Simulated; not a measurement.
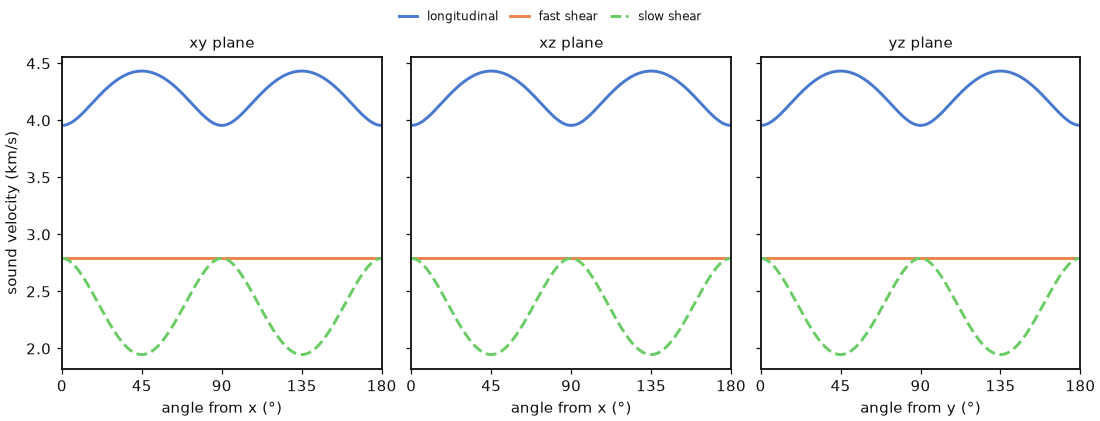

The plot gives the computed sound velocities against the direction of travel in the xy, xz and yz planes, from the elastic constants and the density for ZnSe, space group F-43m (No. 216).

The given structure:
```xyz
2
Lattice="0.0000 2.8338 2.8338 2.8338 0.0000 2.8338 2.8338 2.8338 0.0000" Properties=species:S:1:pos:R:3 pbc="T T T"
Se    4.2507    4.2507    4.2507
Zn    0.0000    0.0000    0.0000
```

Computed with an electronic-structure code: plane-wave DFT, no spin polarisation; elastic constants in Voigt order on the axes of the given cell. Level: LDA.

- k mesh: 7×7×7
- occupations: fixed
- potentials: built-in PAW
- wave cutoff: 420 eV
- density cutoff: 1680 eV
- program settings: xc grid level 1

Question: How fast does sound travel along the Cartesian axes?

Answer: Along x the longitudinal wave runs at 3.96 km/s and the transverse ones at 2.79 and 2.79 km/s, the same along y and z; along x + y they run at 4.43, 2.79 and 1.95 km/s (density 5.27 g/cm³).

Limits of the calculation: cell stressed by over 3 GPa.

Time and hardware: the LDA elastic-constant run behind this (2 atoms in its input) took 13 s of wall time on 2 threads of AMD EPYC 7B13 (Zen 3), with a peak memory of 0.45 GiB. The host was shared, so the time is rough. The program was a development build.
